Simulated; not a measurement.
Read the following structure.

```cif
data_structure
_symmetry_space_group_name_H-M 'F m -3 m'
_symmetry_Int_Tables_number 225
_cell_length_a 6.4767
_cell_length_b 6.4767
_cell_length_c 6.4767
_cell_angle_alpha 90.000
_cell_angle_beta 90.000
_cell_angle_gamma 90.000
_cell_volume 271.68
loop_
_atom_site_label
_atom_site_type_symbol
_atom_site_symmetry_multiplicity
_atom_site_Wyckoff_symbol
_atom_site_fract_x
_atom_site_fract_y
_atom_site_fract_z
_atom_site_occupancy
In1 In 8 c 0.25000 0.75000 0.75000 1
Pt1 Pt 4 a 0.00000 0.00000 0.00000 1
```

Q: What would you see if this were drawn?

A: Chemical formula In$_{2}$Pt. Space group: Fm-3m (No. 225). Lattice: face-centred cubic. Prototype: fluorite (CaF₂ type). One cell contains 8 In, 4 Pt, 12 atoms in all. Each In atom has four Pt in a tetrahedral arrangement at 2.80 Å around it. Pt bonds to eight In in a cubic arrangement at 2.80 Å. The bonds build a three-dimensional framework.

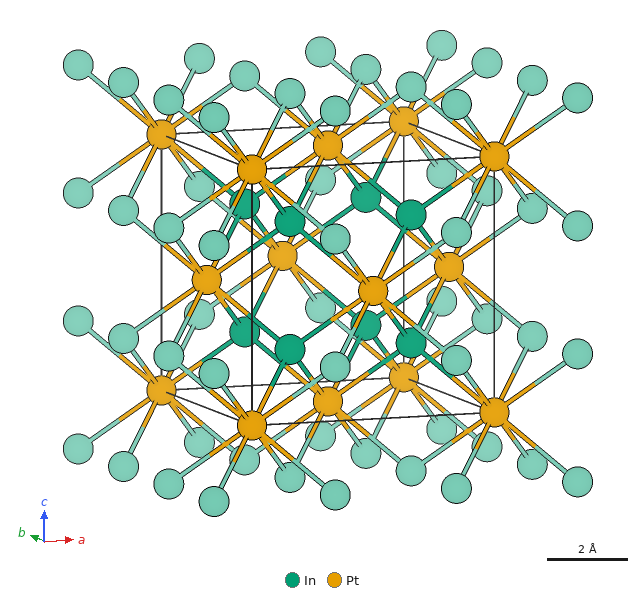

Ball-and-stick drawing of the structure, looking slightly off an axis. The edges of the conventional unit cell are marked. Every bond is drawn to its end, so some atoms lie outside the box, in fainter colours.

The starting point was a structure as deposited in the Crystallography Open Database, with elements exchanged, so it need not be a known form of the compound. A relaxation with DFT PBE, scalar-relativistic, plane waves, PAW gave the geometry drawn.

Cost: the PBE cell relaxation behind this (3 atoms in its input) needed 26 s (wall time) on one thread (processor not recorded). Command: `dft run input.yaml --threads 1 --pin off --max-ram 1331MiB --backend cpu --events-out ev --progress --plain --runs-dir out`. The program was a development build.
